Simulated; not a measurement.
# Run report: SiC, geometry relaxation

The run: geometry relaxation of SiC (F-43m, 2 atoms in the cell). Method and program: DFT PBEsol, scalar-relativistic, plane waves, PAW, no spin polarisation.

The structure derives from an entry of the Crystallography Open Database. Figures and captions count atoms from 1; the log counts them from 0 in places.

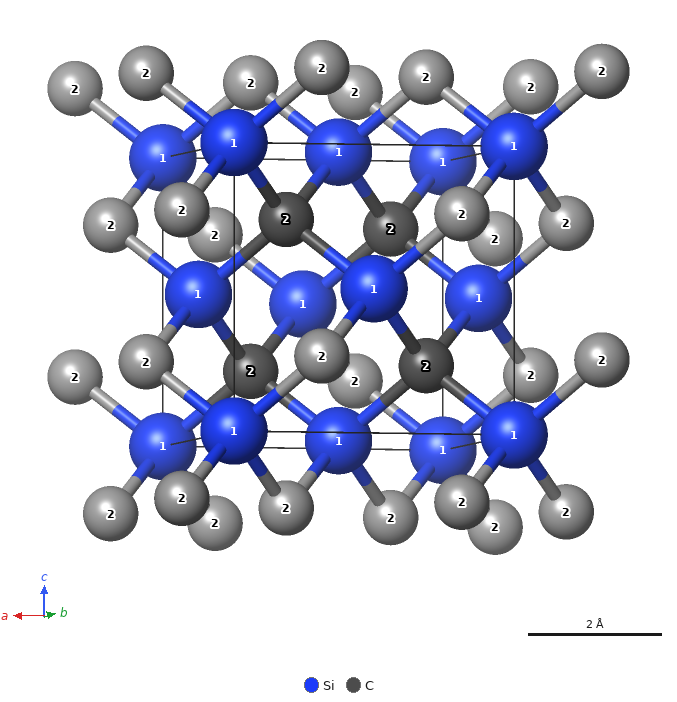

*The input geometry (ball-and-stick view of the cell 4 times as large as that of the calculation, set on its symmetry axes, seen at an oblique angle; neighbours outside the cell are drawn fainter; atoms are numbered from 1 in the order of the input).*

Near neighbours in the crystal (not all of them lie inside the picture): Si has 4 C at 1.89 Å; C has 4 Si at 1.89 Å.

**Summary**

- outcome: converged
- space group (tolerance 0.01 Å): F-43m (216)
- electrons treated: 8
- free energy: −868.7061 eV
- Fermi energy: 10.050 eV
- gap on the k-point mesh: 1.24 eV
- pressure: 0.00 GPa
- final volume: 20.68 Å³
- largest force (length of the vector) at the end: under 0.001 eV/Å
- final cell: a = 3.081 Å, b = 3.081 Å, c = 3.081 Å, α = 60.00°, β = 60.00°, γ = 60.00°
- hardware: 1 thread of Intel Xeon (Granite Rapids), 192 GiB of memory available, shared host
- wall time: 2.9 s
- peak memory: 0.36 GiB

**Input file**
```yaml
crystal:
  lattice:
    - [0.0, 2.179, 2.179]
    - [2.179, 0.0, 2.179]
    - [2.179, 2.179, 0.0]
  atoms:
    - { symbol: Si, position: [0.0, 0.0, 0.0] }
    - { symbol: C, position: [0.25, 0.25, 0.25] }
basis:
  ecutwfc: 420
kpoints:
  mp_grid: { grid: [10, 10, 10] }
hamiltonian:
  xc: pbesol
scf:
  occupations: { method: gaussian, width: 0.02 }
output:
  forces: true
  stress: true
  eigenvalues: true
  write_density: true
  write_potential: true
  elf: true
  volumetric_format: npy
relax:
  adjacent_minimum: "off"
  f_tol: 0.005
  max_steps: 80
  cell: { stress_tol: 0.05 }
```

Launched with:
```bash
dft run input.yaml --threads 1 --pin off --max-ram 2560MiB --backend cpu --events-out ev --progress --plain --runs-dir out
```

**The program's output**
```
Engine: dft, x86_64-unknown-linux-gnu
Pseudopotentials: kind: paw
Pseudopotential: Si, paw, valence charge 4, recommended cutoff 420 eV (normal), Si.paw
Pseudopotential: C, paw, valence charge 4, recommended cutoff 420 eV (normal), C.paw
Functional definition: PBEsol
  exchange = pbesol_x
  correlation = pbesol_c
Crystal: 2 atoms, lattice volume = 20.692 Å³
Basis set: ecut = 420 eV, 411 PW (Γ), exchange–correlation on 48×48×48 points (8 copies of the dense FFT grid, shifted against one another)
Bands: 8, of which v1, the nominal top of the filled ones, is band 4 counted from 1 (3 counted from 0)
Symmetry: 24 space group operations
Space group: F-43m (ITA 216), of the structure as read, at distance tolerance 2.7e-5 Å
k-points: 47 of 1000 (time reversal used)
Non-local potential: Si, projectors of the file, l = 0: 2, l = 1: 2, l = 2: 2
Non-local potential: C, projectors of the file, l = 0: 2, l = 1: 2, l = 2: 1
PAW form: soft (Blöchl's): semilocal exchange-correlation on the pseudo side does not see the compensation charge
PAW frozen core: Si, regenerated for the run's functional, and the local potential with it (the file was generated under x = pbe(κ = 0.804, μ = 0.2195149727645171), c = pbe(β = 0.06672455060314922))
PAW frozen core: C, regenerated for the run's functional, and the local potential with it (the file was generated under x = pbe(κ = 0.804, μ = 0.2195149727645171), c = pbe(β = 0.06672455060314922))
PAW one-centre angular grid: Si, 110 points (default); XC on 64 Gauss nodes
PAW one-centre angular grid: C, 110 points (default); XC on 64 Gauss nodes
Initial density: superposition of atomic densities (neutral atoms: chi_scale 0, normalization atom), corrected by the library's trained network
Initial wavefunctions: pseudopotential atomic-orbital guess
Functional: x = pbesol(κ = 0.804, μ = 0.12345679012345678), c = pbesol(β = 0.046)
SCF iter   1: F=—  HF=-868.710870 eV  |F-HF|=—  |Δ(HF+E_count)|=         —  Δρ=8.21e-3  dr2=1.69e-2  ethr=1.77e-3  ⟨swp⟩=6.1  Hψ=3151  notcnv=0
preconditioner: auto → none  [insulator: Δε(μ)=1.138 eV  Ē_g=13.946 eV  σ=0.020 eV  W_gap=1.00  n_scr=0 (ndim 8)  ℏωp=23.1 eV  f_vac=0.000  D(μ)=0.00/eV (n_scr^D=0)  ε∞_Penn≈3.7]
SCF iter   2: F=—  HF=-868.706286 eV  |F-HF|=—  |Δ(HF+E_count)|=   4.58e-3  Δρ=2.39e-3  dr2=9.70e-4  ethr=2.11e-4  ⟨swp⟩=2.6  Hψ=1014  notcnv=0
SCF iter   3: F=—  HF=-868.706019 eV  |F-HF|=—  |Δ(HF+E_count)|=   2.67e-4  Δρ=7.35e-4  dr2=7.13e-5  ethr=1.21e-5  ⟨swp⟩=2.5  Hψ=712  notcnv=0
SCF iter   4: F=—  HF=-868.706022 eV  |F-HF|=—  |Δ(HF+E_count)|=   2.86e-6  Δρ=1.02e-4  dr2=9.41e-7  ethr=8.91e-7  ⟨swp⟩=2.0  Hψ=563  notcnv=0
iter 5 did not close the SCF: its close was put off for the readings that it lacked (scf_convergence_deferred on its scf_iter line)
SCF iter   5: F=-868.706023 eV  HF=-868.706023 eV  |F-HF|=3.68e-9  |Δ(HF+E_count)|=   6.59e-7  Δρ=7.22e-6  dr2=8.45e-9  ethr=1.18e-8  ⟨swp⟩=2.1  Hψ=534  notcnv=0
SCF iter   6: F=-868.706023 eV  HF=-868.706023 eV  |F-HF|=1.38e-11  |Δ(HF+E_count)|=   1.74e-9  Δρ=1.90e-6  dr2=4.32e-10  ethr=1.06e-10  ⟨swp⟩=4.9  Hψ=1703  notcnv=0
SCF 1 converged in 6 iterations: F = -868.706023 eV  dr2 = 4.32e-10
  greatest PAW one-centre occupation: 0.643 electrons in one spin orbital (limit 2), on the C atom at site 1 (counted from 0), in its partial waves of l = 0
relax step   1: F+E_penalty+E_count = -868.70602256 eV  Δ(F+E_penalty+E_count) = +0.000e0 eV  max|allowed force component| = 3.886e-16 eV/Å  Δτ_max = 0.0000 Å  P = -0.179 GPa  Ω = 20.692 Å³  (6 SCF iters, dr2 threshold 1.00e-7 eV, accepted)
Crystal: 2 atoms, lattice volume = 20.683 Å³
Initial density: handed on by an earlier stage of this run
Initial wavefunctions: those handed on with the density
iter 1 solved again at ethr=3.76e-8 eV; its pass at ethr=3.10e-3 eV (dr2=3.01e-6 eV) is discarded
SCF iter   1: F=—  HF=-868.706049 eV  |F-HF|=—  |Δ(HF+E_count)|=         —  Δρ=1.08e-4  dr2=2.95e-6  ethr=3.76e-8  ⟨swp⟩=1.0  Hψ=3123  notcnv=0
preconditioner: auto → none  [insulator: Δε(μ)=1.245 eV  Ē_g=13.983 eV  σ=0.020 eV  W_gap=1.00  n_scr=0 (ndim 8)  ℏωp=23.1 eV  f_vac=0.000  D(μ)=0.00/eV (n_scr^D=0)  ε∞_Penn≈3.7]
SCF iter   2: F=—  HF=-868.706046 eV  |F-HF|=—  |Δ(HF+E_count)|=   2.54e-6  Δρ=2.77e-5  dr2=1.34e-7  ethr=3.69e-8  ⟨swp⟩=2.5  Hψ=543  notcnv=0
SCF iter   3: F=-868.706046 eV  HF=-868.706046 eV  |F-HF|=3.62e-9  |Δ(HF+E_count)|=   4.32e-8  Δρ=7.76e-6  dr2=1.09e-8  ethr=9.97e-10  ⟨swp⟩=7.2  Hψ=1690  notcnv=0
SCF 2 converged in 3 iterations: F = -868.706046 eV  dr2 = 1.09e-8
relax step   2: F+E_penalty+E_count = -868.70604615 eV  Δ(F+E_penalty+E_count) = -2.359e-5 eV  max|allowed force component| = 1.480e-16 eV/Å  Δτ_max = 0.0000 Å  P = -0.083 GPa  Ω = 20.683 Å³  energy of the carried Pulay correction = +1.640e-5 eV  (3 SCF iters, dr2 threshold 7.97e-8 eV, accepted)
Crystal: 2 atoms, lattice volume = 20.675 Å³
iter 1 solved again at ethr=3.02e-8 eV; its pass at ethr=3.10e-3 eV (dr2=2.41e-6 eV) is discarded
SCF iter   1: F=—  HF=-868.706065 eV  |F-HF|=—  |Δ(HF+E_count)|=         —  Δρ=9.54e-5  dr2=2.37e-6  ethr=3.02e-8  ⟨swp⟩=1.0  Hψ=3123  notcnv=0
preconditioner: auto → none  [insulator: Δε(μ)=1.244 eV  Ē_g=13.987 eV  σ=0.020 eV  W_gap=1.00  n_scr=0 (ndim 8)  ℏωp=23.1 eV  f_vac=0.000  D(μ)=0.00/eV (n_scr^D=0)  ε∞_Penn≈3.7]
SCF iter   2: F=—  HF=-868.706062 eV  |F-HF|=—  |Δ(HF+E_count)|=   2.33e-6  Δρ=2.63e-5  dr2=1.16e-7  ethr=2.96e-8  ⟨swp⟩=2.5  Hψ=548  notcnv=0
SCF iter   3: F=-868.706062 eV  HF=-868.706062 eV  |F-HF|=3.44e-9  |Δ(HF+E_count)|=   3.55e-8  Δρ=8.29e-6  dr2=1.24e-8  ethr=2.17e-10  ⟨swp⟩=7.1  Hψ=1665  notcnv=0
SCF 3 converged in 3 iterations: F = -868.706062 eV  dr2 = 1.24e-8
relax step   3: F+E_penalty+E_count = -868.70606244 eV  Δ(F+E_penalty+E_count) = -1.630e-5 eV  max|allowed force component| = 1.480e-16 eV/Å  Δτ_max = 0.0000 Å  P = +0.000 GPa  Ω = 20.675 Å³  energy of the carried Pulay correction = +3.072e-5 eV  (3 SCF iters, dr2 threshold 1.73e-8 eV, accepted)
Initial wavefunctions: pseudopotential atomic-orbital guess (no wavefunctions were taken with the density)
iter 1 solved again at ethr=1.02e-7 eV; its pass at ethr=3.10e-3 eV (dr2=8.18e-6 eV) is discarded
SCF iter   1: F=—  HF=-868.706065 eV  |F-HF|=—  |Δ(HF+E_count)|=         —  Δρ=8.44e-6  dr2=1.26e-8  ethr=1.02e-7  ⟨swp⟩=3.0  Hψ=4200  notcnv=0
preconditioner: auto → none  [insulator: Δε(μ)=1.243 eV  Ē_g=13.986 eV  σ=0.020 eV  W_gap=1.00  n_scr=0 (ndim 8)  ℏωp=23.1 eV  f_vac=0.000  D(μ)=0.00/eV (n_scr^D=0)  ε∞_Penn≈3.7]
SCF iter   2: F=—  HF=-868.706062 eV  |F-HF|=—  |Δ(HF+E_count)|=   2.62e-6  Δρ=3.81e-6  dr2=2.24e-9  ethr=1.58e-10  ⟨swp⟩=2.2  Hψ=549  notcnv=0
SCF iter   3: F=-868.706062 eV  HF=-868.706062 eV  |F-HF|=1.07e-11  |Δ(HF+E_count)|=  1.17e-10  Δρ=3.42e-7  dr2=1.26e-11  ethr=1.00e-12  ⟨swp⟩=4.0  Hψ=1691  notcnv=0
SCF 4 converged in 3 iterations: F = -868.706062 eV  dr2 = 1.26e-11
relax step   4: F+E_penalty+E_count = -868.70606244 eV  Δ(F+E_penalty+E_count) = -1.029e-9 eV  max|allowed force component| = 1.480e-16 eV/Å  Δτ_max = 0.0000 Å  P = -0.001 GPa  Ω = 20.675 Å³  stress off target by 1.35e-3 GPa  SCF on the basis re-selected at this cell (its energy is not comparable with the rows above)  (3 SCF iters)
```

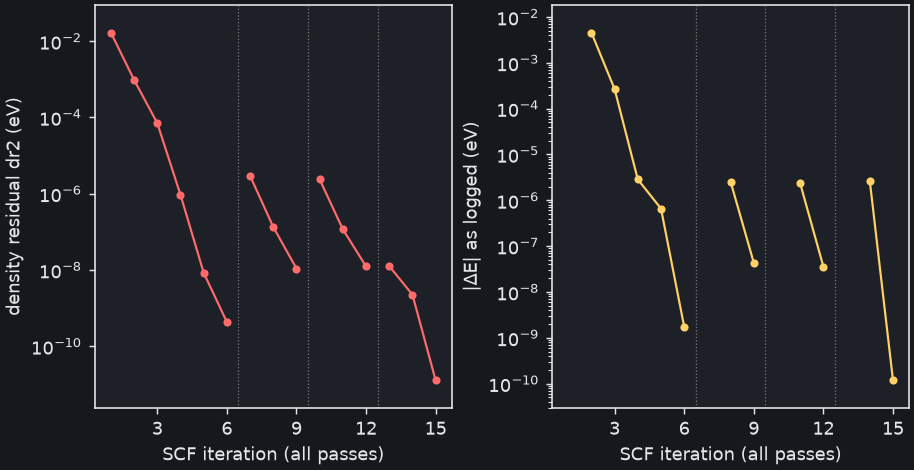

*Convergence of the self-consistent field: density residual dr2 and size of the energy change against the SCF iteration. The dotted lines part the SCF passes of the relaxation: geometry steps, rejected trials and re-solves on a re-selected basis.*

The passes take 6, 3, 3 and 3 iterations.

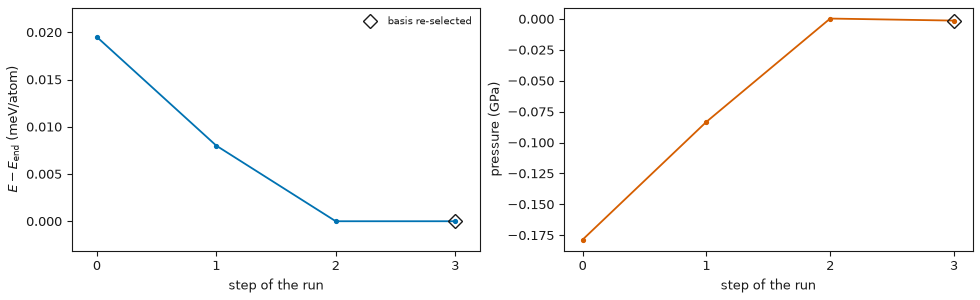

*Progress of the relaxation, step by step (the first geometry is step 0 here and step 1 in the log).*

The atoms keep their places relative to the cell (all moves are under 0.005 Å). The energy falls by next to nothing (0.0 meV per atom) in 2 geometry steps. All forces vanish by symmetry, so only the cell relaxes. Pressure: −0.18 GPa at the start and 0.00 GPa at the end. A last SCF at the same geometry on a re-selected plane-wave basis shifts the energy by next to nothing (0.0 meV per atom).

```
basis re-selected at this cell: Δ(F+E_penalty+E_count) = -1.029e-9 eV, ΔP = -0.002 GPa vs the last step (what re-selecting the basis moved, of the pressure what is left beyond the Pulay correction that the steps carried, after the strain that the cell walked since its last selection, with what the two solves' SCF thresholds leave and, on support functions, any second-order correction that the steps lacked; it is no measure of the basis error at this ecutwfc). This SCF's stress stands 1.35e-3 GPa from its target on what of the cell is left free (relax.cell.stress_tol is 5.00e-2 GPa) and its largest allowed force component is 1.48e-16 eV/Å (relax.f_tol is 5.00e-3 eV/Å): within both
SCF converged after 3 iterations
Free energy (F): -868.706062 eV
Harris-Foulkes:  -868.706062 eV  (|F-HF|=1.07e-11)
Internal energy: -868.706062 eV  (E = F + TS)
E sigma→0 (E₀):  -868.706062 eV
Fermi energy:    10.049856 eV
--- Per-component energies (eV) ---
  E_band       = 28.135670
  E_kinetic    = 135.293809
  E_local      = -103.743367  (includes V_loc(G=0)·N_el)
  E_nonlocal   = 51.990829
  E_hartree    = 31.527737
  E_xc         = -104.623227
  E_vxc        = -109.152240  (∫ρ·V_xc dr)
  E_paw        = -594.344953  (= ΣΔE_a)
  E_vpaw       = -9.308829  (= ΣTr[D̂ρ^β])
  E_aug_tail   = 0.000011  (compensation charges beyond the density's cutoff)
  E_ewald      = -284.859562
  E_core_change = 0.052661  (= ΣΔE_core)
  E_smearing   = -0.000000  (= −TS)
  E_closure    = 0.000000  (closes the sum)
  Σ components = -868.706062   (vs F -868.706062, Δ=0.00e0)
--- Forces (eV/Å), atoms counted from 1 ---
  atom   1  Si     0.00000000    -0.00000000     0.00000000
  atom   2  C     -0.00000000     0.00000000    -0.00000000
  max |Σ_I F_I| component: 9.25e-18 eV/Å
--- Stress (GPa, compression-positive) ---
       -0.001346      -0.000000      -0.000000
       -0.000000      -0.001346      -0.000000
       -0.000000       0.000000      -0.001346
  P = ⅓ Tr σ = -0.0013 GPa (-0.013 kbar)
--- Band table (eV; the first three rows and the last of 47) ---
  k-point 0: bands = ["-5.9991", "9.4284", "9.4284", "9.4284", "15.6049", "16.6765", "16.6765", "16.6765"]
  k-point 1: bands = ["-5.8028", "8.4135", "9.2936", "9.2936", "15.8611", "16.9206", "16.9206", "16.9526"]
  k-point 2: bands = ["-5.2224", "6.2827", "8.9847", "8.9847", "15.5674", "17.2775", "17.2775", "18.1433"]
  k-point 46: bands = ["-0.7134", "2.2686", "4.5749", "4.7977", "14.0248", "17.3955", "19.3862", "20.5409"]
--- Relaxed structure (3 steps of the walk, 3 accepted, 1 SCFs on fresh bases) ---
  F+E_penalty+E_count = -868.70606244 eV   max|allowed force component| = 1.480e-16 eV/Å   (the final SCF, on the basis selected at the relaxed cell)
  cell:  # Å, volume = 20.6755 Å³
    - [-7.897826650988165e-34, 2.178420313038852, 2.178420313038852]
    - [2.178420313038852, -2.038148813158236e-34, 2.178420313038852]
    - [2.178420313038852, 2.178420313038852, 3.311991821382133e-34]
  atoms:
    - { symbol: Si, position: [1.0127557264542025e-34, 1.123238169340116e-34, 5.5241221442956777e-36] }
    - { symbol: C, position: [0.24999999999999997, 0.24999999999999997, 0.24999999999999997] }
```

**Trajectory as extended XYZ (Å, eV, eV/Å), 4 frames, from step=1 to step=4**
```
2
Lattice="0.0000 2.1790 2.1790 2.1790 0.0000 2.1790 2.1790 2.1790 0.0000" Properties=species:S:1:pos:R:3:forces:R:3 step=1 energy=-868.70602 pressure_GPa=-0.18
Si    0.0000    0.0000    0.0000    0.0000   0.0000   0.0000
C     1.0895    1.0895    1.0895    0.0000   0.0000   0.0000
2
Lattice="0.0000 2.1787 2.1787 2.1787 0.0000 2.1787 2.1787 2.1787 0.0000" Properties=species:S:1:pos:R:3:forces:R:3 step=2 energy=-868.70605 pressure_GPa=-0.08
Si    0.0000    0.0000    0.0000    0.0000   0.0000   0.0000
C     1.0893    1.0893    1.0893    0.0000   0.0000   0.0000
2
Lattice="0.0000 2.1784 2.1784 2.1784 0.0000 2.1784 2.1784 2.1784 0.0000" Properties=species:S:1:pos:R:3:forces:R:3 step=3 energy=-868.70606 pressure_GPa=0.00
Si    0.0000    0.0000    0.0000    0.0000   0.0000   0.0000
C     1.0892    1.0892    1.0892    0.0000   0.0000   0.0000
2
Lattice="0.0000 2.1784 2.1784 2.1784 0.0000 2.1784 2.1784 2.1784 0.0000" Properties=species:S:1:pos:R:3:forces:R:3 step=4 energy=-868.70606 pressure_GPa=-0.00
Si    0.0000    0.0000    0.0000    0.0000   0.0000   0.0000
C     1.0892    1.0892    1.0892    0.0000   0.0000   0.0000
```

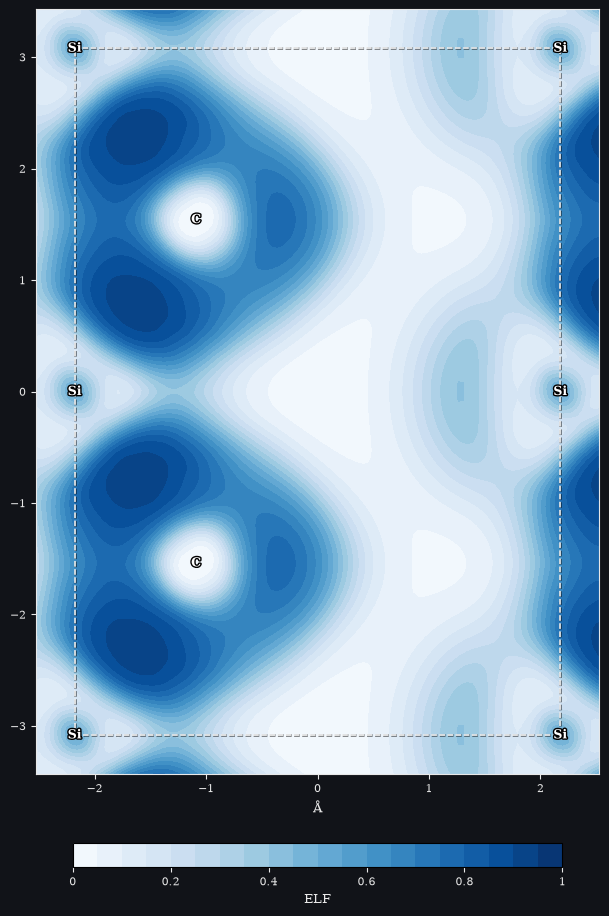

*ELF on the (011) plane of the conventional cell.*

The plane passes through Si and C nuclei. The fields are those of the smooth PAW valence density.

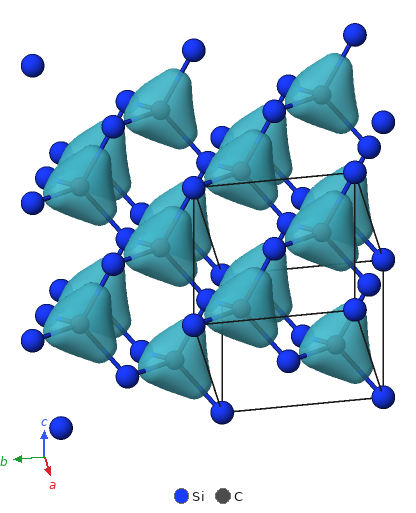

*Isosurface of the valence electron density at 0.6 e/Å³ (cyan), seen at an oblique angle. Sticks mark near contacts. The outline is the cell set on symmetry axes.*

At this value the density breaks into separate islands; it holds about 45 % of the electrons treated as valence. On the grid the lowest density along these lines, outside the cores, is 0.7 e/Å³ (Si–C, 1.89 Å).
